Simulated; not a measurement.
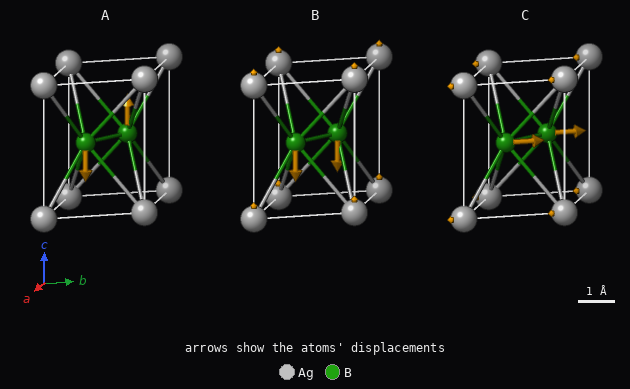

Three optical modes of crystalline AgB$_{2}$ at 0.98 times its rest volume at the zone centre, in no order (one member of each degenerate set). Displacements are drawn as orange arrows; their common scale and sign are arbitrary. A ball-and-stick model of the cell of the calculation, seen slightly off an axis.

These are results of DFT PBEsol, scalar-relativistic, plane waves, PAW, not measurements. Settings: plane-wave cutoff 420 eV; k-point mesh 18 × 18 × 10; occupations fermi dirac; smearing width 0.15 eV; no spin polarisation.

The frequencies depend somewhat on the k-mesh and the smearing.

### Rank the modes by frequency, softest first.

C (18 cm⁻¹), B (326 cm⁻¹), A (529 cm⁻¹). C, E₁u: The B sublattice moves against the Ag sublattice, along b; the kinetic energy is shared as B 83 %, Ag 17 %. B, A₂u: The B sublattice moves against the Ag sublattice, along c; the kinetic energy is shared as B 83 %, Ag 17 %. A, B₁g: The Ag atoms stay at rest; all motion is along c; atoms of one kind move against one another, with no net shift of their sublattice. The crystal is metallic in this run.

The PBEsol phonon run behind this took 2.4 min of wall time on one thread of Arm Neoverse V1, with a peak memory of 1 GiB. Command: `dft run input.yaml --threads 1 --pin off --max-ram 3072MiB --backend cpu --events-out ev --progress --plain --runs-dir out`. The host was shared, so the time is rough. The program was a development build.
